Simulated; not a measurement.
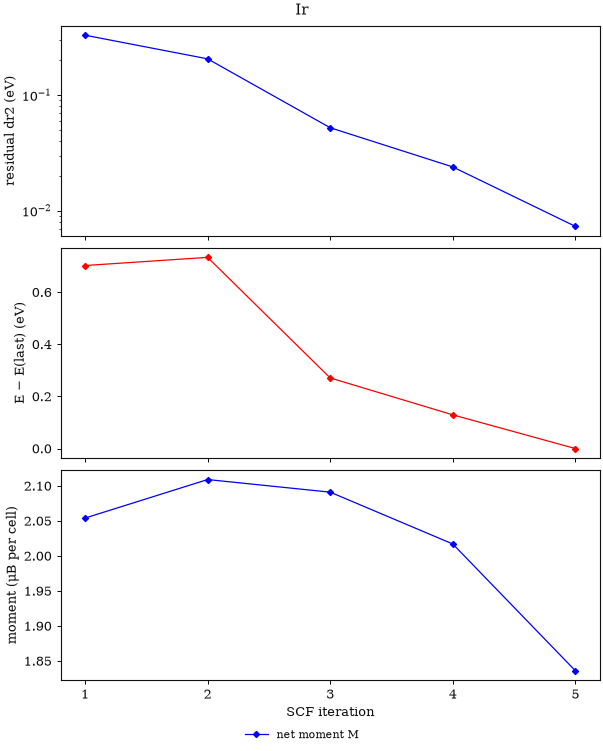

The plot shows the SCF iterations of a calculation: density residual dr2, Harris–Foulkes energy less its last value, magnetic moments. dr2 is the charge part; the magnetisation has a residual of its own.

The run: Ir (Pmma, 2 atoms in the cell), by DFT r2SCAN, scalar-relativistic, plane waves, PAW; cutoff 500 eV, 6×24×8 k-mesh, Gaussian smearing of 0.15 eV, collinear spins.

How did this run end?

Answer. It did not finish: the time limit cut it off after 5 iterations. The residual is still falling at the last step (down to 7 × 10⁻³).

How do the moments develop?

Answer. The net moment goes from 2.1 to 1.8 μB per cell, though in an unconverged run this needn't be final.

Run time: the r2SCAN single point behind this was stopped at its time limit after 6.5 min of wall time on one thread of AMD EPYC (Zen 3). Shared host; development build.
